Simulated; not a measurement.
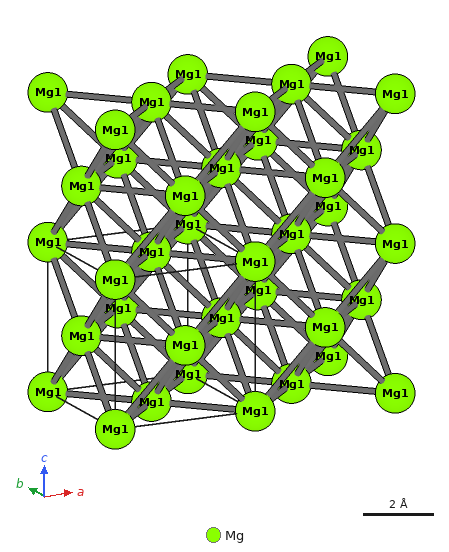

Reference structure: a symmetric starting cell of Mg. The picture is a ball-and-stick view of the conventional cell (4 times the calculation's cell), repeated 2 × 1 × 2 with one cell outlined, seen from a free direction. Lengths and directions refer to the drawn axes.

These are results of DFT PBE, scalar-relativistic, plane waves, PAW, not measurements. Settings: plane-wave cutoff 420 eV; k-point mesh 14 × 14 × 14; occupations gaussian; smearing width 0.1 eV; no spin polarisation.

The variant: The cell is strained by +0.8 % along b and +2.3 % across it (volume +5.6 %), the atoms keeping their fractional coordinates. No relaxation follows. The starting cell wasn't computed here and needn't be at equilibrium, so the pressure needn't be due to the change alone.

Input file:
```yaml
crystal:
  lattice:
    - [0.0, 2.2632648483, 2.2969286883]
    - [2.2969286883, 0.0, 2.2969286883]
    - [2.2969286883, 2.2632648483, 0.0]
  atoms:
    - { symbol: Mg, position: [0.0, 0.0, 0.0] }
basis:
  ecutwfc: 420
kpoints:
  mp_grid: { grid: [14, 14, 14] }
hamiltonian:
  xc: pbe
scf:
  occupations: { method: gaussian, width: 0.1 }
output:
  forces: true
  stress: true
  eigenvalues: true
```

Launched with:
```bash
dft run input.yaml --threads 1 --pin off --max-ram 1331MiB --backend cpu --events-out ev --progress --plain --runs-dir out
```

> Predict the response.

Near-neighbour distances before and after: Mg–Mg 3.174 → 3.225 to 3.248 Å. The space group (tolerance 0.01 Å) goes from Fm-3m (No. 225) to I4/mmm (No. 139). The pressure is −1.0 GPa (not all of it need come from the change, since the unchanged cell can be under pressure at this level too). The principal stresses (compression positive) are −0.6 GPa along b and −1.2 GPa across it. All forces vanish by symmetry.

Drawn alike, the variant:

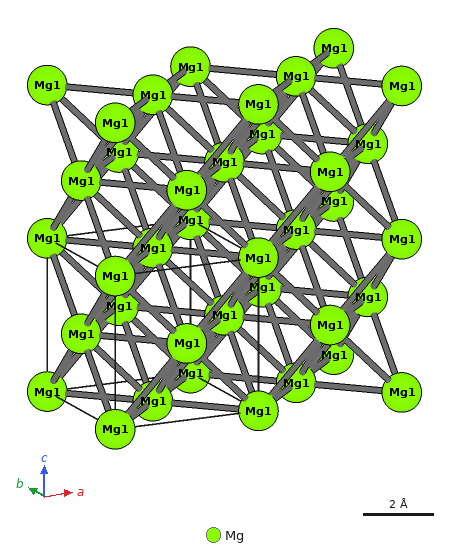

The PBE single point behind this took 8.4 s of wall time on one thread (processor not recorded). The program was a development build.
